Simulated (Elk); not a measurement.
## A series of single points on Sn

System: Sn (2 atoms in the cell).
Method: Kohn-Sham DFT of a periodic cell, PBEsol, APW+lo converged, no spin polarisation (Elk 11.2.3 (patched build)).

The 7 runs differ only in the geometry, by an even scaling of the cell at fixed fractional positions. The structure derives from an entry of the Crystallography Open Database.

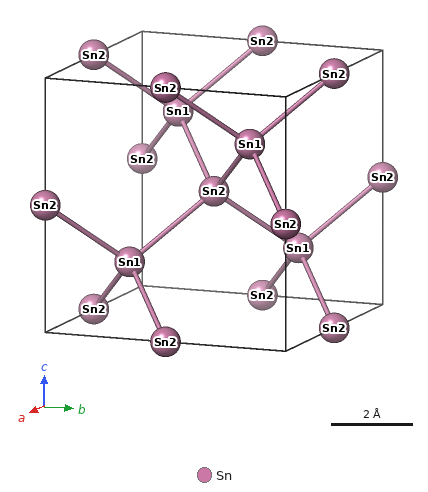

Figure 1. The structure of run 4 (ball-and-stick view of the cell 4 times as large as that of the calculation, set on its symmetry axes, seen slightly off an axis; atoms are numbered from 1 in the order of the input). An atom can appear more than once, as a periodic image.

**Input of run 4**
```
tasks
  0

xctype
  22

rgkmax
  10.0

gmaxvr
  20.0

lmaxapw
  10

lmaxo
  8

nrmtscf
  1.5

nxlo
  2

lorbcnd
  .true.

nempty
  8

epspot
  1e-06

epsengy
  1e-05

maxscl
  120

stype
  3

swidth
  0.001837466

tforce
  .true.

sppath
  './'

avec
  0.00000000000 6.11013235903 6.11013235903
  6.11013235903 0.00000000000 6.11013235903
  6.11013235903 6.11013235903 0.00000000000

atoms
  1
  'Sn.in'
  2
  0.7500000000 0.7500000000 0.7500000000   0.000 0.000 0.000
  0.5000000000 0.5000000000 0.5000000000   0.000 0.000 0.000

ngridk
  7 7 7
```

Command:
```bash
OMP_NUM_THREADS=2 elk
```

Run 5 differs from it as follows:
```diff
-  0.00000000000 6.11013235903 6.11013235903
-  6.11013235903 0.00000000000 6.11013235903
-  6.11013235903 6.11013235903 0.00000000000
+  0.00000000000 6.15059799107 6.15059799107
+  6.15059799107 0.00000000000 6.15059799107
+  6.15059799107 6.15059799107 0.00000000000
```

**Results, with one run withheld**

```csv
run,volume per atom (Å³),"free energy per atom, from the lowest run given (meV)"
1,31.775,46.10
2,32.451,27.54
3,33.127,14.15
4,33.803,5.46
5,34.479,?
6,35.155,0.00
7,35.831,2.32
```

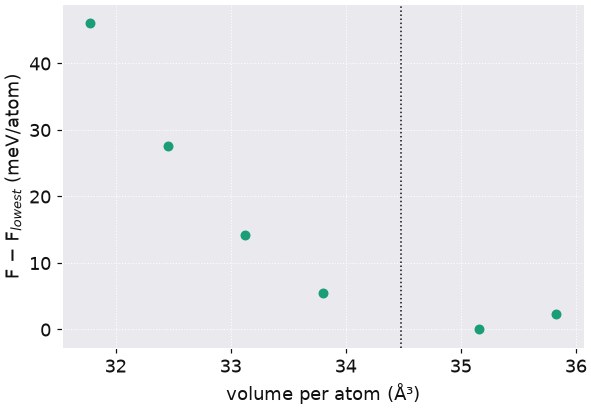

Figure 2. Free energy per atom of the runs given; the dotted line marks run 5.

What should run 5 give?

A cubic polynomial in V^(−2/3) (the Birch–Murnaghan form), fitted to the 6 runs given, misses them by at most 0.02 meV per atom. With x = V^(−2/3) − 0.09596 Å⁻², it reads F = 7.1608 + 5879.1 x + 1.2068e+06 x² + 7.2241e+06 x³ (meV per atom). At run 5 it gives 0.89 meV per atom, and the run itself gives 0.84. The fit has its minimum at 34.995 Å³ per atom, where V d²F/dV² gives 41 GPa: the bulk modulus at this level, since symmetry fixes the shape and the positions.

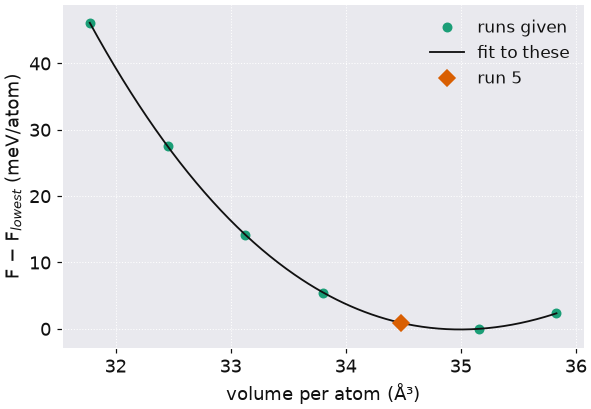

Figure 3. The fit and the withheld run.

**End of the output (run 5)**
```
[...]

Charges :
 core                        :    60.00000000
 valence                     :    40.00000000
 interstitial                :    4.174207287
 muffin-tins (core leakage)
  species : 1 (Sn)
   atom 1                    :    47.91289636     (  0.1365080211E-03)
   atom 2                    :    47.91289636     (  0.1365080211E-03)
 total in muffin-tins        :    95.82579271
 total calculated charge     :    99.99977193
 total charge                :    100.0000000
 error                       :   0.2280686720E-03

┌──────────────────────────────┐
│ Self-consistent loop stopped │
└──────────────────────────────┘

Warning : core states of species 1 leak from the muffin-tin :   0.1365080211E-03

Wrote STATE.OUT

Warning : forces can be off the total's slope at a low rgkmax or by a GGA

Forces :
 species :    1 (Sn)
  atom :    1
   Hellmann-Feynman          :     0.00000000   -0.00000000    0.00000000
   IBS                       :    -0.00000000    0.00000000   -0.00000000
   total force               :     0.00000000    0.00000000   -0.00000000
   total magnitude           :     0.00000000
  atom :    2
   Hellmann-Feynman          :    -0.00000000   -0.00000000    0.00000000
   IBS                       :     0.00000000    0.00000000   -0.00000000
   total force               :    -0.00000000   -0.00000000    0.00000000
   total magnitude           :     0.00000000
```

The program warns: core states of species 1 leak from the muffin-tin; forces can be off the total's slope: 2 to 8 per cent in diamond at rgkmax 7 and under, 4e-4 Ha/bohr in iron by PBE: check them with a larger rgkmax.

Run times: 7 timed runs behind this (PBEsol equation of state; inputs of 2 atoms) needed 45 to 52 s of wall time each (median 49 s), on 2 threads of Arm Neoverse V1. The hosts were shared with other jobs, which can slow a run.
